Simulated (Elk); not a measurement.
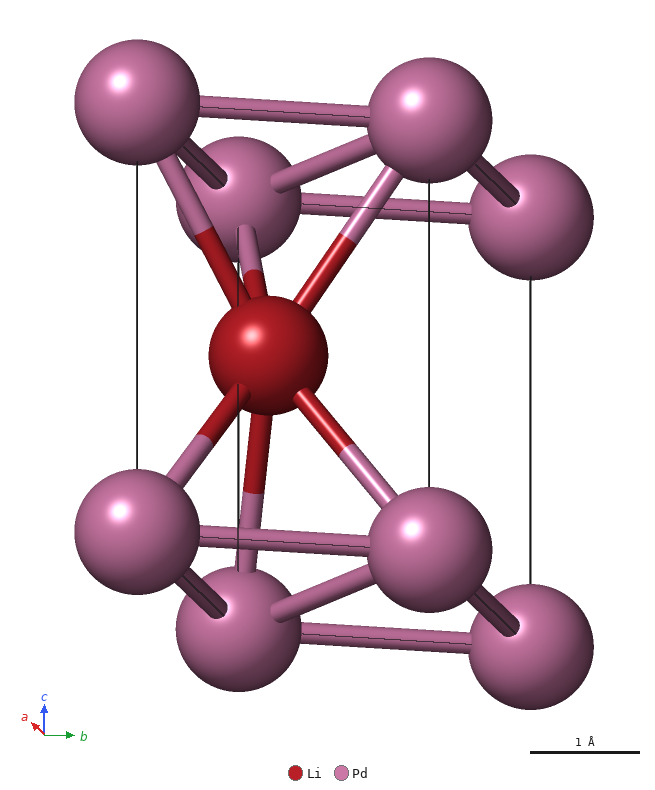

Drawn in the ball-and-stick manner and seen from a general direction. The conventional unit cell is drawn as a box.

Pairs joined by sticks: Li–Li up to 3.02 Å, Li–Pd up to 2.96 Å, Pd–Pd up to 3.02 Å (cut-off distances).

What composition does the cell have?

Answer. LiPd. The cell holds 1 Li, 1 Pd, counting shared atoms by their share.

State the lattice type.

Answer. Primitive hexagonal.

Which space group does it belong to?

Answer. P-6m2 (No. 187), with Li on 1f and Pd on 1a.

What is the topology of the bonding, in broad terms?

Answer. The bonds build a three-dimensional framework.

Origin of the cell: a structure as deposited in the Crystallography Open Database. The cell was then strained or its atoms displaced on purpose. An electronic-structure calculation with Elk was run on it.

Cost: the Elk run behind this (2 atoms in its input) took 2.6 min on one thread (processor not recorded). The command was `OMP_NUM_THREADS=1 elk`.
